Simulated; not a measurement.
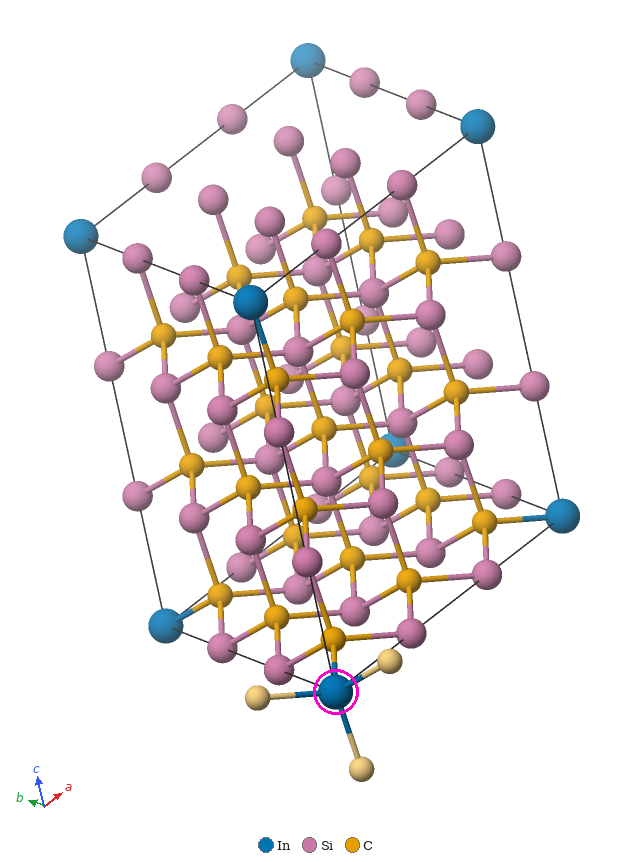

Shown here is a ball-and-stick view of the crystal, taken slightly off an axis. The edges of the simulation cell are marked. The neighbours of the ringed atom that lie outside the box are added in fainter colours.

Pairs joined by sticks: C–In up to 2.83 Å, C–Si up to 2.17 Å (cut-off distances).

The composition is InSi26C27.

Question: How many neighbours does Si have, and of what kind?

Answer: Four C in a tetrahedral arrangement.

Question: Describe the circled atom and its bonds.

Answer: It is the only indium atom in the cell, bonded to four C in a tetrahedral arrangement.

Question: Describe the connectivity.

Answer: The bonds build a three-dimensional framework.

Origin of the cell: a structure as deposited in the Crystallography Open Database, repeated into a supercell with a point defect put in. Earlier steps of the study may have refined or changed the cell and positions. It went into a calculation with the program.

At this level of theory the cell isn't at rest (compressed, at 7 GPa and force components up to 4.4 eV/Å), so its distances can differ from those at equilibrium, the more so the softer the solid.

Run time: the run behind this (54 atoms in its input) took 74 s (wall time) on one thread of Arm Neoverse V1, with a peak memory of 1 GiB. Launch command: `dft run input.yaml --threads 1 --pin off --max-ram 3072MiB --backend cpu --events-out ev --progress --plain --runs-dir out`. The host was shared, so the time is rough. The program was a development build.
